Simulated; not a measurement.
System: TiSi₂, space group Cmcm (No. 63).

The given structure:
```
CELL_PARAMETERS angstrom
1.77380 -6.78034 0.00000
1.77380 6.78034 0.00000
0.00000 0.00000 3.57922
ATOMIC_POSITIONS crystal
Ti 0.89682 0.10318 0.75000
Ti 0.10318 0.89682 0.25000
Si 0.55915 0.44085 0.75000
Si 0.44085 0.55915 0.25000
Si 0.24983 0.75017 0.75000
Si 0.75017 0.24983 0.25000
```

How it was computed, with an electronic-structure code: homogeneous strain of a crystal along one Voigt pattern with engineering shear, fractional coordinates fixed, by plane-wave density functional theory with PAW datasets, free energies less that of the undisturbed cell, pressure positive in compression; scalar-relativistic. Level: PBE, no spin polarisation.

```tsv
setting	value
wave cutoff	420 eV
k mesh	14×14×14
occupations	Gaussian
smearing width	0.15 eV
k shift	(0, 0, 0) (mesh steps)
start	relaxed
strain pattern	(0, 0, 0, 0, 1, 0) (xx yy zz yz xz xy with engineering shear)
```

The points at strain −0.1125, −0.0375, 0.075 and 0.15 follow from computed ones by symmetry.

Predict the energy change, tensile stress summed over the strain pattern and pressure against strain. The strain takes the values −0.1500, −0.1125, −0.0750, −0.0375, 0.0000, 0.0187, 0.0375, 0.0562, 0.0750, 0.0937, 0.1125, 0.1312, 0.1500.

The energy rises on both sides of the starting structure, which is therefore the lowest of these points. The energy change is 141 meV/atom at strain −0.1500 and 141 meV/atom at 0.1500; the lowest computed point is at strain 0.0000 (0 meV/atom), in a single well. The tensile stress summed over the strain pattern rises from −21.4 GPa at strain −0.1500 to 21.4 GPa at 0.1500, and changes sign near 0.000. The pressure goes from 5.603 GPa at strain −0.1500 to 5.603 GPa at 0.1500, not monotonically, with a low of −0.002 GPa at 0.0000.

```json
{"strain": "-0.1500", "energy change (meV/atom)": "141", "tensile stress summed over the strain pattern (GPa)": "-21.4", "pressure (GPa)": "5.603"}
{"strain": "-0.1125", "energy change (meV/atom)": "78", "tensile stress summed over the strain pattern (GPa)": "-15.6", "pressure (GPa)": "3.133"}
{"strain": "-0.0750", "energy change (meV/atom)": "34", "tensile stress summed over the strain pattern (GPa)": "-10.2", "pressure (GPa)": "1.384"}
{"strain": "-0.0375", "energy change (meV/atom)": "8", "tensile stress summed over the strain pattern (GPa)": "-5.1", "pressure (GPa)": "0.343"}
{"strain": "0.0000", "energy change (meV/atom)": "0", "tensile stress summed over the strain pattern (GPa)": "0.0", "pressure (GPa)": "-0.002"}
{"strain": "0.0187", "energy change (meV/atom)": "2", "tensile stress summed over the strain pattern (GPa)": "2.5", "pressure (GPa)": "0.084"}
{"strain": "0.0375", "energy change (meV/atom)": "8", "tensile stress summed over the strain pattern (GPa)": "5.1", "pressure (GPa)": "0.343"}
{"strain": "0.0562", "energy change (meV/atom)": "19", "tensile stress summed over the strain pattern (GPa)": "7.6", "pressure (GPa)": "0.774"}
{"strain": "0.0750", "energy change (meV/atom)": "34", "tensile stress summed over the strain pattern (GPa)": "10.2", "pressure (GPa)": "1.384"}
{"strain": "0.0937", "energy change (meV/atom)": "54", "tensile stress summed over the strain pattern (GPa)": "12.9", "pressure (GPa)": "2.166"}
{"strain": "0.1125", "energy change (meV/atom)": "78", "tensile stress summed over the strain pattern (GPa)": "15.6", "pressure (GPa)": "3.133"}
{"strain": "0.1312", "energy change (meV/atom)": "107", "tensile stress summed over the strain pattern (GPa)": "18.4", "pressure (GPa)": "4.274"}
{"strain": "0.1500", "energy change (meV/atom)": "141", "tensile stress summed over the strain pattern (GPa)": "21.4", "pressure (GPa)": "5.603"}
```

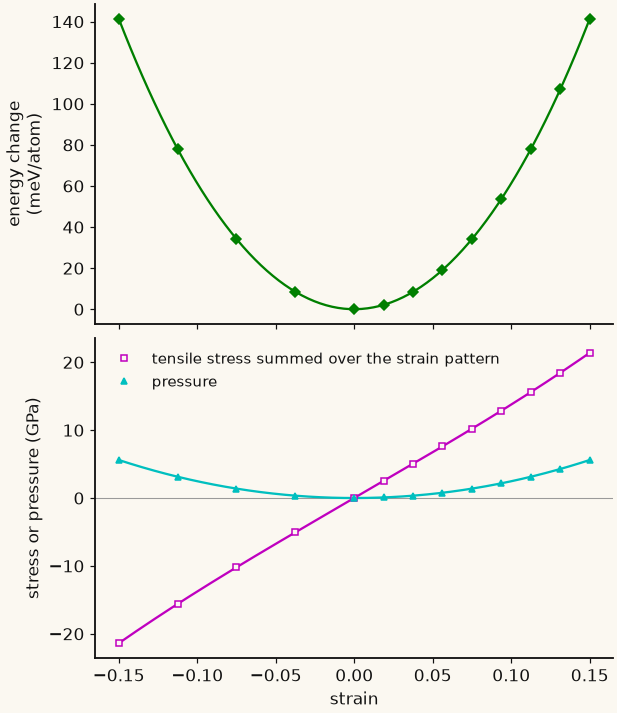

Cost: 9 of the runs behind this (PBE single point; inputs of 6 atoms) needed 23 to 48 s of wall time each (median 38 s), on one thread of AMD EPYC 9R45 (Zen 5). Launch command: `dft run input.yaml --threads 1 --pin off --max-ram 2560MiB --backend cpu --events-out ev --progress --plain --runs-dir out`. The hosts were shared, so the times are rough. The program was a development build.
